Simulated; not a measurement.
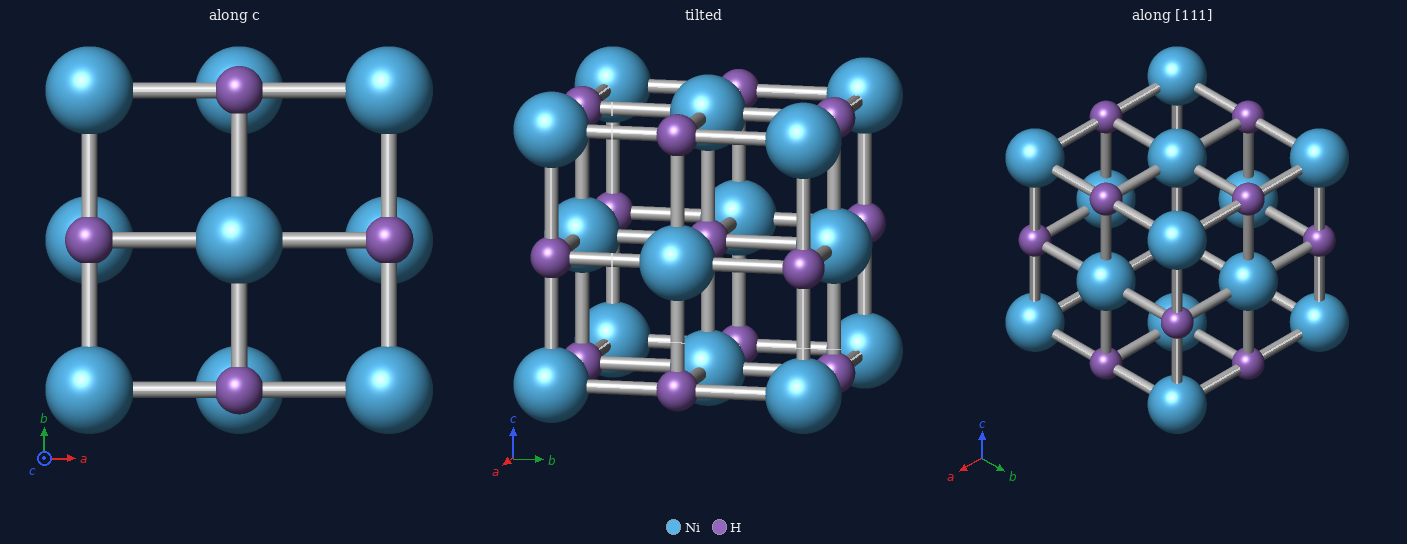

View along the c axis, slightly off an axis and along [111], drawn as a ball-and-stick model. The edges of the conventional unit cell are marked.

Lattice: a = 3.677 Å, b = 3.677 Å, c = 3.677 Å, α = 90.00°, β = 90.00°, γ = 90.00°.

Formula?

Answer. NiH. The cell holds 4 Ni, 4 H, counting shared atoms by their share.

State the lattice type.

Answer. Face-centred cubic.

Space group?

Answer. Fm-3m (No. 225), with Ni on 4a and H on 4b.

Source of the structure: a structure based on an entry of the Materials Project. Earlier steps of the study may have refined or changed the cell and positions. The program was used for an electronic-structure calculation on it.

At this level of theory the cell isn't at rest (compressed, at 8 GPa), so its distances can differ from those at equilibrium, the more so the softer the solid.

Timing: the PBE single point behind this (2 atoms in its input) took 1.1 s on 2 threads of Arm Neoverse V1, with a peak memory of 0.25 GiB. The host was shared, so the time is rough. The program was a development build.
